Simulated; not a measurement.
**What a change does: single-point calculation on BN**

System: BN (F-43m, 2 atoms in the cell).
Method of the first run: DFT r2SCAN, scalar-relativistic, plane waves, PAW, no spin polarisation.

The structure derives from an entry of the Crystallography Open Database. Text and figures count atoms from 1; the logs count them from 0 in places.

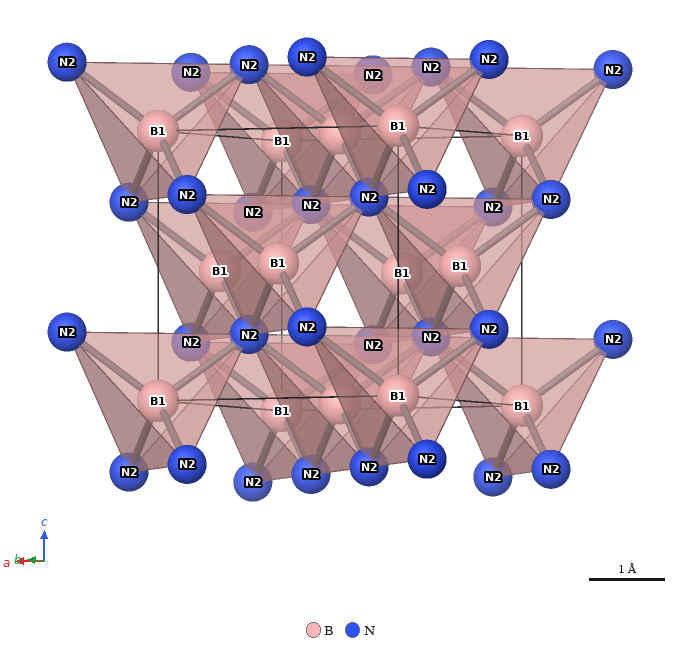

The structure (polyhedral view of the cell 4 times as large as that of the calculation, set on its symmetry axes, seen at an oblique angle; polyhedra are completed across the faces of the cell; atoms are numbered from 1 in the order of the input).

**Input file, the first run**
```yaml
crystal:
  lattice:
    - [0.0, 1.8048042025, 1.8048042025]
    - [1.8048042025, 0.0, 1.8048042025]
    - [1.8048042025, 1.8048042025, 0.0]
  atoms:
    - { symbol: B, position: [0.0, 0.0, 0.0] }
    - { symbol: "N", position: [0.75, 0.75, 0.75] }
basis:
  ecutwfc: 500
  ecutrho_ratio: 4
kpoints:
  mp_grid: { grid: [12, 12, 12] }
hamiltonian:
  xc: r2scan
scf:
  occupations: { method: gaussian, width: 0.05 }
output:
  forces: true
  stress: true
  eigenvalues: true
```

Command:
```bash
dft run input.yaml --threads 4 --pin off --max-ram 7168MiB --backend cpu --events-out ev --progress --plain --runs-dir out
```

Hardware: 4 threads of Arm Neoverse V1, 24 GiB of memory available, shared host.

**Output, shortened to warnings, some set-up lines, iterations and results (the first run)**
```
Basis set: ecut = 500 eV, 307 PW (Γ), exchange–correlation on 80×80×80 points (64 copies of the dense FFT grid, shifted against one another)
Symmetry: 24 space group operations
k-points: 72 of 1728 (time reversal used)
Initial density: superposition of atomic densities (neutral atoms: chi_scale 0, normalization atom), corrected by the library's trained network
[...]
SCF iter   1: F=—  HF=-543.914216 eV  |F-HF|=—  |Δ(HF+E_count)|=         —  Δρ=1.17e-2  dr2=1.22e-2  dr2_τ=3.29e-1  ethr=1.77e-3  ⟨swp⟩=4.6  Hψ=3797  notcnv=0
SCF iter   2: F=—  HF=-544.006355 eV  |F-HF|=—  |Δ(HF+E_count)|=   9.21e-2  Δρ=6.54e-3  dr2=1.85e-3  dr2_τ=2.28e-4  ethr=1.53e-4  ⟨swp⟩=2.0  Hψ=1728  notcnv=0
SCF iter   3: F=—  HF=-544.006603 eV  |F-HF|=—  |Δ(HF+E_count)|=   2.48e-4  Δρ=1.59e-3  dr2=1.09e-4  dr2_τ=2.90e-5  ethr=2.31e-5  ⟨swp⟩=1.9  Hψ=744  notcnv=0
SCF iter   4: F=—  HF=-544.006616 eV  |F-HF|=—  |Δ(HF+E_count)|=   1.39e-5  Δρ=1.61e-4  dr2=1.57e-6  dr2_τ=1.71e-7  ethr=1.37e-6  ⟨swp⟩=2.0  Hψ=857  notcnv=0
SCF iter   5: F=—  HF=-544.006617 eV  |F-HF|=—  |Δ(HF+E_count)|=   4.27e-7  Δρ=6.18e-5  dr2=3.66e-7  dr2_τ=1.66e-8  ethr=1.96e-8  ⟨swp⟩=2.6  Hψ=870  notcnv=0
SCF iter   6: F=-544.006617 eV  HF=-544.006617 eV  |F-HF|=2.26e-9  |Δ(HF+E_count)|=   5.00e-9  Δρ=1.03e-5  dr2=8.93e-9  dr2_τ=2.35e-10  ethr=1.25e-9  ⟨swp⟩=5.0  Hψ=2880  …
SCF 1 converged in 6 iterations: F = -544.006617 eV  dr2 = 8.93e-9
SCF converged after 6 iterations
Free energy (F): -544.006617 eV
Harris-Foulkes:  -544.006617 eV  (|F-HF|=2.26e-9)
Internal energy: -544.006617 eV  (E = F + TS)
E sigma→0 (E₀):  -544.006617 eV
Fermi energy:    13.582532 eV
--- Per-component energies (eV) ---
  E_band       = 22.332034
  E_kinetic    = 186.172020
  E_local      = -174.769016  (includes V_loc(G=0)·N_el)
  E_nonlocal   = 55.887556
  E_hartree    = 49.520710
  E_xc         = -92.367573
  E_vxc        = -127.842253  (∫ρ·V_xc dr)
  E_paw        = -209.482362  (= ΣΔE_a)
  E_vpaw       = -23.157229  (= ΣTr[D̂ρ^β])
  E_aug_tail   = 0.000018  (compensation charges beyond the density's cutoff)
  E_vtau       = 7.000598  (kinetic-family band-sum trace: ∫τ·v_τ [+ j·A + Jᵃ·Aᵃ] dr)
  E_ewald      = -358.919961
  E_core_change = -0.048007  (= ΣΔE_core)
  E_smearing   = -0.000000  (= −TS)
  E_closure    = 0.000000  (closes the sum)
  Σ components = -544.006617   (vs F -544.006617, Δ=0.00e0)
--- Forces (eV/Å), atoms counted from 1 ---
  atom   1  B     -0.00000000     0.00000000     0.00000000
  atom   2  N      0.00000000     0.00000000    -0.00000000
  max |Σ_I F_I| component: 5.18e-16 eV/Å
--- Stress (GPa, compression-positive) ---
        0.041631       0.000000      -0.000000
        0.000000       0.041631       0.000000
       -0.000000       0.000000       0.041631
  P = ⅓ Tr σ = 0.0416 GPa (0.416 kbar)
```

The input of the second run differs as follows (lines with − go, lines with + come):
```diff
-  mp_grid: { grid: [12, 12, 12] }
+  mp_grid: { grid: [12, 11, 13] }
+  max_iter: 60
-  eigenvalues: true
```

Predict how the results change.

The energy doesn't change within 0.01 meV per atom. The number of SCF iterations is the same. The irreducible k-points go from 72 to 859.

**Output, shortened to warnings, some set-up lines, iterations and results (the second run)**
```
Warning: crystal.symmetry: narrowed to the stabiliser of the k-point mesh — unitary ops 24 → 1; excluded 23 operations that carry a point of the 12×11×13 mesh (shift [0, 0, 0]) off the mesh (the run samples exactly the mesh kpoints.mp_grid names, as under crystal.symmetry.detect: false, and its converged state has the mesh's symmetry, not the crystal's; ε∞, the Born charges and the force …
Basis set: ecut = 500 eV, 307 PW (Γ), exchange–correlation on 80×80×80 points (64 copies of the dense FFT grid, shifted against one another)
Symmetry: 1 space group operations
k-points: 859 of 1716 (time reversal used)
Initial density: superposition of atomic densities (neutral atoms: chi_scale 0, normalization atom), corrected by the library's trained network
[...]
SCF iter   1: F=—  HF=-543.914209 eV  |F-HF|=—  |Δ(HF+E_count)|=         —  Δρ=1.17e-2  dr2=1.22e-2  dr2_τ=3.29e-1  ethr=1.77e-3  ⟨swp⟩=4.6  Hψ=45404  notcnv=0
SCF iter   2: F=—  HF=-544.006354 eV  |F-HF|=—  |Δ(HF+E_count)|=   9.21e-2  Δρ=6.54e-3  dr2=1.85e-3  dr2_τ=2.29e-4  ethr=1.53e-4  ⟨swp⟩=2.0  Hψ=20616  notcnv=0
SCF iter   3: F=—  HF=-544.006602 eV  |F-HF|=—  |Δ(HF+E_count)|=   2.48e-4  Δρ=1.59e-3  dr2=1.09e-4  dr2_τ=2.90e-5  ethr=2.31e-5  ⟨swp⟩=2.0  Hψ=9043  notcnv=0
SCF iter   4: F=—  HF=-544.006616 eV  |F-HF|=—  |Δ(HF+E_count)|=   1.45e-5  Δρ=1.61e-4  dr2=1.57e-6  dr2_τ=1.72e-7  ethr=1.37e-6  ⟨swp⟩=2.0  Hψ=10284  notcnv=0
SCF iter   5: F=—  HF=-544.006617 eV  |F-HF|=—  |Δ(HF+E_count)|=   5.28e-7  Δρ=6.20e-5  dr2=3.69e-7  dr2_τ=1.69e-8  ethr=1.97e-8  ⟨swp⟩=2.6  Hψ=10393  notcnv=0
SCF iter   6: F=-544.006617 eV  HF=-544.006617 eV  |F-HF|=2.58e-9  |Δ(HF+E_count)|=   4.24e-9  Δρ=1.07e-5  dr2=9.72e-9  dr2_τ=2.29e-10  ethr=1.25e-9  ⟨swp⟩=4.0  Hψ=20616  …
SCF 1 converged in 6 iterations: F = -544.006617 eV  dr2 = 9.72e-9
SCF converged after 6 iterations
Free energy (F): -544.006617 eV
Harris-Foulkes:  -544.006617 eV  (|F-HF|=2.58e-9)
Internal energy: -544.006617 eV  (E = F + TS)
E sigma→0 (E₀):  -544.006617 eV
Fermi energy:    13.630882 eV
--- Per-component energies (eV) ---
  E_band       = 22.332006
  E_kinetic    = 186.172024
  E_local      = -174.769046  (includes V_loc(G=0)·N_el)
  E_nonlocal   = 55.887567
  E_hartree    = 49.520728
  E_xc         = -92.367573
  E_vxc        = -127.842255  (∫ρ·V_xc dr)
  E_paw        = -209.482367  (= ΣΔE_a)
  E_vpaw       = -23.157232  (= ΣTr[D̂ρ^β])
  E_aug_tail   = 0.000018  (compensation charges beyond the density's cutoff)
  E_vtau       = 7.000599  (kinetic-family band-sum trace: ∫τ·v_τ [+ j·A + Jᵃ·Aᵃ] dr)
  E_ewald      = -358.919961
  E_core_change = -0.048007  (= ΣΔE_core)
  E_smearing   = -0.000000  (= −TS)
  E_closure    = 0.000000  (closes the sum)
  Σ components = -544.006617   (vs F -544.006617, Δ=0.00e0)
--- Forces (eV/Å), atoms counted from 1 ---
  atom   1  B     -0.00000121    -0.00000399    -0.00000098
  atom   2  N      0.00000122     0.00000401     0.00000099
  max |Σ_I F_I| component: 1.41e-8 eV/Å
--- Stress (GPa, compression-positive) ---
        0.041362      -0.000038       0.000017
       -0.000038       0.041169       0.000115
        0.000017       0.000115       0.041502
  P = ⅓ Tr σ = 0.0413 GPa (0.413 kbar)
```

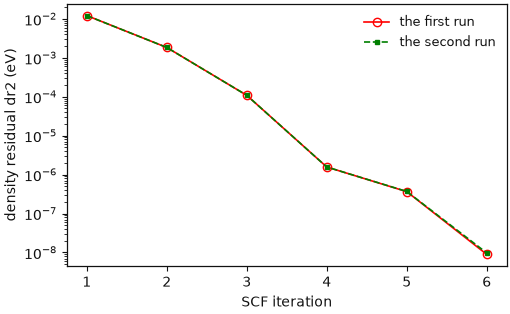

Convergence of the two runs: density residual dr2 against the SCF iteration. The first run takes 6 iterations in all, and the second run takes 6.

**The two runs side by side**

| quantity | the first run | the second run |
| --- | --- | --- |
| outcome | converged | converged |
| free energy per atom (eV) | −272.0033 | −272.0033 |
| gap on the mesh (eV) | 5.00 | – |
| pressure (GPa) | 0.04 | 0.04 |
| largest force (eV/Å) | 0.000 | 0.000 |
| SCF iterations | 6 | 6 |
| irreducible k-points | 72 | 859 |
| plane waves at Γ | 307 | 307 |
| wall time (shared host) | 0.68 s | 4.3 s |

For the second run: The input was spoiled on purpose: a mesh that breaks the symmetry (`kpoints.mp_grid.grid`). It hardly changed the energy here: the run converged to that of the sound run within 1 meV per atom. Warnings: the k-point mesh lowers the symmetry that the run can use.
